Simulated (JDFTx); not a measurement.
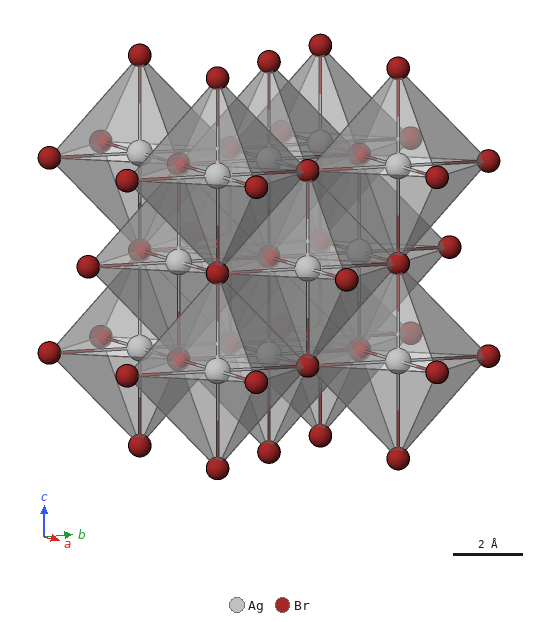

Fig. 1: The structure as given in the input (polyhedral view of the cell 4 times as large as that of the calculation, set on its symmetry axes, seen slightly off an axis; polyhedra are completed across the faces of the cell). An atom can appear more than once, as a periodic image.

## Band-structure run of AgBr

System: AgBr (Fm-3m, 2 atoms in the cell).
Method: Kohn-Sham DFT of a periodic cell, LDA, SG15-PBE-1.2, no spin polarisation (JDFTx 1.7.0 (patched build)).

The structure derives from an entry of the Crystallography Open Database.

Input file:
```
include AgBr.lattice
coords-type Lattice
include AgBr.ionpos

ion-species pseudo/Ag.upf
ion-species pseudo/Br.upf
elec-cutoff 40 320
elec-ex-corr lda-PW
elec-smearing Fermi 0.0018374661
elec-n-bands 19
electronic-minimize nIterations 30 energyDiffThreshold 1e-06
davidson-band-ratio 1.3
forces-output-coords Cartesian
include path.kpoints
symmetries none
fix-electron-density run.$VAR

dump-name bands.$VAR
dump End Ecomponents EigStats BandEigs Kpoints Forces
```

File AgBr.lattice:
```
lattice \
    0.0000000000     5.4237974366     5.4237974366 \
    5.4237974366     0.0000000000     5.4237974366 \
    5.4237974366     5.4237974366     0.0000000000
```

File AgBr.ionpos:
```
ion Ag     0.0000000000     0.0000000000     0.0000000000 1
ion Br     0.5000000000     0.5000000000     0.5000000000 1
```

File path.kpoints:
```
kpoint +0.0000000000 +0.0000000000 +0.0000000000 0.020000000000
kpoint +0.0714285714 +0.0000000000 +0.0714285714 0.020000000000
kpoint +0.1428571429 +0.0000000000 +0.1428571429 0.020000000000
kpoint +0.2142857143 +0.0000000000 +0.2142857143 0.020000000000
kpoint +0.2857142857 +0.0000000000 +0.2857142857 0.020000000000
kpoint +0.3571428571 +0.0000000000 +0.3571428571 0.020000000000
kpoint +0.4285714286 +0.0000000000 +0.4285714286 0.020000000000
kpoint +0.5000000000 +0.0000000000 +0.5000000000 0.020000000000
kpoint +0.5000000000 +0.0833333333 +0.5833333333 0.020000000000
kpoint +0.5000000000 +0.1666666667 +0.6666666667 0.020000000000
kpoint +0.5000000000 +0.2500000000 +0.7500000000 0.020000000000
kpoint +0.4375000000 +0.3125000000 +0.7500000000 0.020000000000
kpoint +0.3750000000 +0.3750000000 +0.7500000000 0.020000000000
kpoint +0.3281250000 +0.3281250000 +0.6562500000 0.020000000000
kpoint +0.2812500000 +0.2812500000 +0.5625000000 0.020000000000
kpoint +0.2343750000 +0.2343750000 +0.4687500000 0.020000000000
kpoint +0.1875000000 +0.1875000000 +0.3750000000 0.020000000000
kpoint +0.1406250000 +0.1406250000 +0.2812500000 0.020000000000
kpoint +0.0937500000 +0.0937500000 +0.1875000000 0.020000000000
kpoint +0.0468750000 +0.0468750000 +0.0937500000 0.020000000000
kpoint +0.0000000000 +0.0000000000 +0.0000000000 0.020000000000
kpoint +0.0833333333 +0.0833333333 +0.0833333333 0.020000000000
kpoint +0.1666666667 +0.1666666667 +0.1666666667 0.020000000000
kpoint +0.2500000000 +0.2500000000 +0.2500000000 0.020000000000
kpoint +0.3333333333 +0.3333333333 +0.3333333333 0.020000000000
kpoint +0.4166666667 +0.4166666667 +0.4166666667 0.020000000000
kpoint +0.5000000000 +0.5000000000 +0.5000000000 0.020000000000
kpoint +0.5250000000 +0.4500000000 +0.5250000000 0.020000000000
kpoint +0.5500000000 +0.4000000000 +0.5500000000 0.020000000000
kpoint +0.5750000000 +0.3500000000 +0.5750000000 0.020000000000
kpoint +0.6000000000 +0.3000000000 +0.6000000000 0.020000000000
kpoint +0.6250000000 +0.2500000000 +0.6250000000 0.020000000000
kpoint +0.5625000000 +0.2500000000 +0.6875000000 0.020000000000
kpoint +0.5000000000 +0.2500000000 +0.7500000000 0.020000000000
kpoint +0.5000000000 +0.2916666667 +0.7083333333 0.020000000000
kpoint +0.5000000000 +0.3333333333 +0.6666666667 0.020000000000
kpoint +0.5000000000 +0.3750000000 +0.6250000000 0.020000000000
kpoint +0.5000000000 +0.4166666667 +0.5833333333 0.020000000000
kpoint +0.5000000000 +0.4583333333 +0.5416666667 0.020000000000
kpoint +0.5000000000 +0.5000000000 +0.5000000000 0.020000000000
kpoint +0.4791666667 +0.4791666667 +0.5416666667 0.020000000000
kpoint +0.4583333333 +0.4583333333 +0.5833333333 0.020000000000
kpoint +0.4375000000 +0.4375000000 +0.6250000000 0.020000000000
kpoint +0.4166666667 +0.4166666667 +0.6666666667 0.020000000000
kpoint +0.3958333333 +0.3958333333 +0.7083333333 0.020000000000
kpoint +0.3750000000 +0.3750000000 +0.7500000000 0.020000000000
kpoint +0.6250000000 +0.2500000000 +0.6250000000 0.020000000000
kpoint +0.5833333333 +0.1666666667 +0.5833333333 0.020000000000
kpoint +0.5416666667 +0.0833333333 +0.5416666667 0.020000000000
kpoint +0.5000000000 +0.0000000000 +0.5000000000 0.020000000000
```

Command:
```bash
jdftx -c 1 -i bands.in -o bands.out
```

Log:
```
*************** JDFTx 1.7.0 (patched build) ***************

Input parsed successfully to the following command list (including defaults):
[... the input with its defaults ...]

---------- Initializing the Grid ----------
R =
[            0       5.4238       5.4238  ]
[       5.4238            0       5.4238  ]
[       5.4238       5.4238            0  ]
unit cell volume = 319.11
G =
[  -0.579224   0.579224   0.579224  ]
[   0.579224  -0.579224   0.579224  ]
[   0.579224   0.579224  -0.579224  ]
Minimum fftbox size, Smin = [  64  64  64  ]
Chosen fftbox size, S = [  64  64  64  ]

---------- Initializing tighter grid for wavefunction operations ----------
R =
[            0       5.4238       5.4238  ]
[       5.4238            0       5.4238  ]
[       5.4238       5.4238            0  ]
unit cell volume = 319.11
G =
[  -0.579224   0.579224   0.579224  ]
[   0.579224  -0.579224   0.579224  ]
[   0.579224   0.579224  -0.579224  ]
Minimum fftbox size, Smin = [  44  44  44  ]
Chosen fftbox size, S = [  48  48  48  ]

---------- Exchange Correlation functional ----------
Initalized Slater LDA exchange.
Initalized Perdew-Wang LDA correlation.

---------- Setting up pseudopotentials ----------
Width of ionic core gaussian charges (only for fluid interactions / plotting) set to 0

Reading pseudopotential file 'pseudo/Ag.upf':
  'Ag' pseudopotential, 'PBE' functional
  WARNING: this pseudopotential is for another kind of functional than that of the calculation, 'lda-PW'.
  Generated using ONCVPSP code by D. R. Hamann
  19 valence electrons, 0 orbitals, 6 projectors, 602 radial grid points, with lMax = 2
  Core radius for overlap checks: 2.16 bohrs.

Reading pseudopotential file 'pseudo/Br.upf':
  'Br' pseudopotential, 'PBE' functional
  WARNING: this pseudopotential is for another kind of functional than that of the calculation, 'lda-PW'.
  Generated using ONCVPSP code by D. R. Hamann
  7 valence electrons, 0 orbitals, 6 projectors, 602 radial grid points, with lMax = 2
  Core radius for overlap checks: 2.33 bohrs.

Initialized 2 species with 2 total atoms.

Folded 50 k-points by 1x1x1 to 50 k-points.

---------- Setting up k-points, bands, fillings ----------
No reducable k-points.
Computing the number of bands and number of electrons
Calculating initial fillings.
nElectrons:  26.000000   nBands: 19   nStates: 50

----- Setting up reduced wavefunction bases (one per k-point) -----
average nbasis = 3854.840 , ideal nbasis = 3855.888

---------- Setting up ewald sum ----------
Optimum gaussian width for ewald sums = 2.463395 bohr.
Real space sum over 1331 unit cells with max indices [  5  5  5  ]
Reciprocal space sum over 2197 terms with max indices [  6  6  6  ]

---------- Allocating electronic variables ----------
Reading n from file 'run.n' ... done
Initializing wave functions:  (No orbitals for LCAO)  bandwidth-limited random numbers

----------- Band structure minimization -------------
Minimization will be done independently for each quantum number.

---- Minimization of quantum number:     0  [ +0.0000000 +0.0000000 +0.0000000 ]  0.040000000 ----
BandDavidson: Iter:   0  Eband: +0.402698270340907
BandDavidson: Iter:   1  Eband: +0.061803049152160  dEband: -3.408952e-01
BandDavidson: Iter:   2  Eband: -0.061835297016480  dEband: -1.236383e-01
BandDavidson: Iter:   3  Eband: -0.098648490773492  dEband: -3.681319e-02
[... 974 lines of inner loops ...]
BandDavidson: Iter:  14  Eband: -0.117369969623338  dEband: -1.463115e-06
BandDavidson: Iter:  15  Eband: -0.117370950744411  dEband: -9.811211e-07
BandDavidson: Converged (dEband<1.000000e-06)
	FillingsUpdate:  mu: +0.312426799  nElectrons: 26.000000
WARNING: these k-points are no uniform mesh, so that mu and the fillings of partly filled bands are only those of these points: take mu from the calculation that made the density or potential.

Dumping 'bands.eigStats' ...
	eMin: -3.026803 at state 0 ( [ +0.000000 +0.000000 +0.000000 ] spin 0 )
	HOMO: +0.308331 at state 26 ( [ +0.500000 +0.500000 +0.500000 ] spin 0 )
	mu  : +0.312427
	LUMO: +0.314363 at state 0 ( [ +0.000000 +0.000000 +0.000000 ] spin 0 )
	eMax: +0.855539 at state 7 ( [ +0.500000 +0.000000 +0.500000 ] spin 0 )
	HOMO-LUMO gap: +0.006032
	Optical gap  : +0.070970 at state 0 ( [ +0.000000 +0.000000 +0.000000 ] spin 0 )
Done!
```

Results in brief:

- outcome: converged
- space group (tolerance 0.01 Å): Fm-3m (225)
- electrons treated: 26
- gap on the band path: 0.16 eV
- hardware: 1 thread of Arm Neoverse N1, 24 GiB of memory available, shared host
- wall time: 2.5 min
- peak memory: 0.11 GiB

The settings depart from the standard set-up of this series, which can bear on the numbers. Notes on the run: WARNING: this pseudopotential is for another kind of functional than that of the calculation, 'lda-PW'. Points of doubt noted for this run: coarse mesh.
